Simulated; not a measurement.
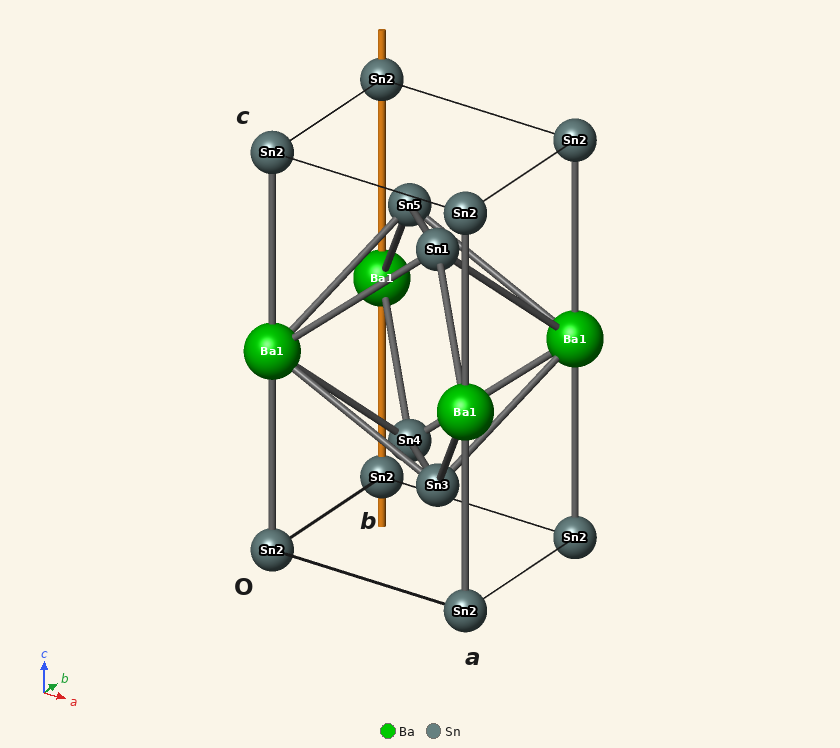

For BaSn₅, the geometry relaxed with DFT r2SCAN, scalar-relativistic, plane waves, PAW: the coloured rod is the axis of a symmetry operation of the crystal. The drawing is computed from the coordinates (standard cell, symmetry found to 0.002 Å).

a = 5.397 Å, b = 5.397 Å, c = 7.235 Å, α = 90.00°, β = 90.00°, γ = 120.00°.

```json
{"atom": "Ba1", "x": "0.0000", "y": "0.0000", "z": "0.5000"}
{"atom": "Sn1", "x": "0.6667", "y": "0.3333", "z": "0.7966"}
{"atom": "Sn2", "x": "0.0000", "y": "0.0000", "z": "0.0000"}
{"atom": "Sn3", "x": "0.6667", "y": "0.3333", "z": "0.2034"}
{"atom": "Sn4", "x": "0.3333", "y": "0.6667", "z": "0.2034"}
{"atom": "Sn5", "x": "0.3333", "y": "0.6667", "z": "0.7966"}
```

Take the operation x, y, z → x−y+1, x+1, z.

What kind of operation is it, and where does it lie?

Answer. It is a 6-fold rotation, about the line along [0 0 1] through (0, 1, 1/2).

Onto which atom does it carry each atom (up to whole multiples of a, b and c)?

Answer. Ba1 → Ba1, Sn1 → Sn5, Sn2 → Sn2, Sn3 → Sn4, Sn4 → Sn3, Sn5 → Sn1.

Run time: a run of the r2SCAN cell relaxation behind this (6 atoms in its input) needed 4.7 min on one thread of Arm Neoverse V1. The command was `dft run input.yaml --threads 1 --pin off --max-ram 2560MiB --backend cpu --events-out ev --progress --plain --runs-dir out`. The host was shared, and the program was a development build.
